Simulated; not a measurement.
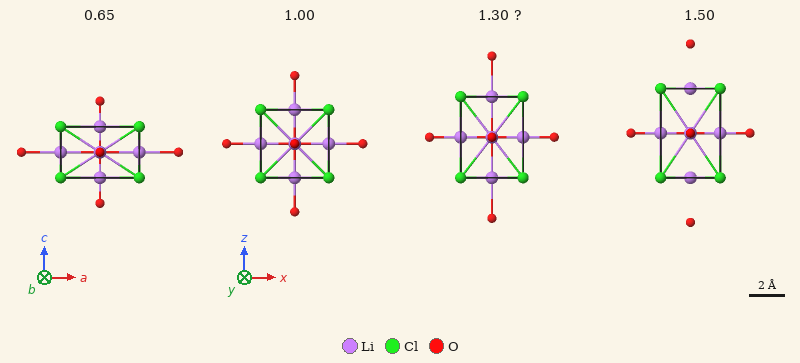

Energy scan for crystalline Li3ClO (Pm-3m), in which the ratio of the cell's length along z to its lengths across, counted as 1 for the reference, is changed at fixed volume (a tetragonal or Bain path), with the atoms kept at their fractional coordinates. x, y and z are the Cartesian axes of the input. The picture is a ball-and-stick view of the cell of the calculation, seen along the b axis.

These are results of DFT LDA, scalar-relativistic, plane waves, PAW, not measurements. Settings: plane-wave cutoff 420 eV; k-point mesh 6 × 6 × 6; occupations gaussian; smearing width 0.05 eV; no spin polarisation. Energies (free energies at the smearing named) are counted from the cell as listed in its source, which wasn't relaxed.

| axial ratio over its reference value | E − E(ref) (meV/atom) |
| --- | --- |
| 0.650 | 493 |
| 0.707 | 274 |
| 0.780 | 118 |
| 0.850 | 44 |
| 0.920 | 10 |
| 0.960 | 2 |
| 1.000 | 0 |
| 1.050 | 3 |
| 1.100 | 10 |
| 1.200 | 35 |
| 1.300 | ? |
| 1.414 | 119 |
| 1.500 | 162 |

> Fill in the missing row.

A straight line between the two neighbours gives 74 meV/atom. A cubic through the four nearest rows (1.100, 1.200, 1.414, 1.500) gives, with Lagrange weights, (−0.1815)(10) + (0.7103)(35) + (0.6922)(119) + (−0.2209)(162) = 70 meV/atom. The calculation gives 70 meV/atom, so the cubic is right to the digits shown and the straight line 4 meV/atom too high, as the curve bends upwards here.

The whole profile:

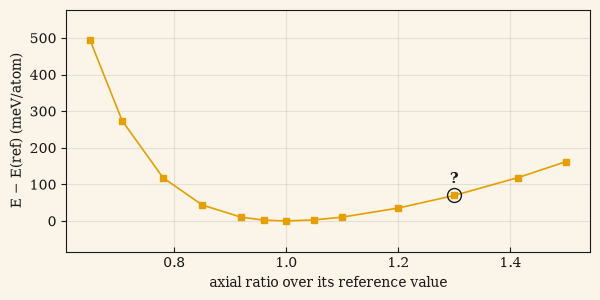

Run times: 13 of the runs behind this (LDA single point; inputs of 5 atoms) needed 1.1 to 1.9 s of wall time each (median 1.7 s), on one thread (processor not recorded). The program was a development build.
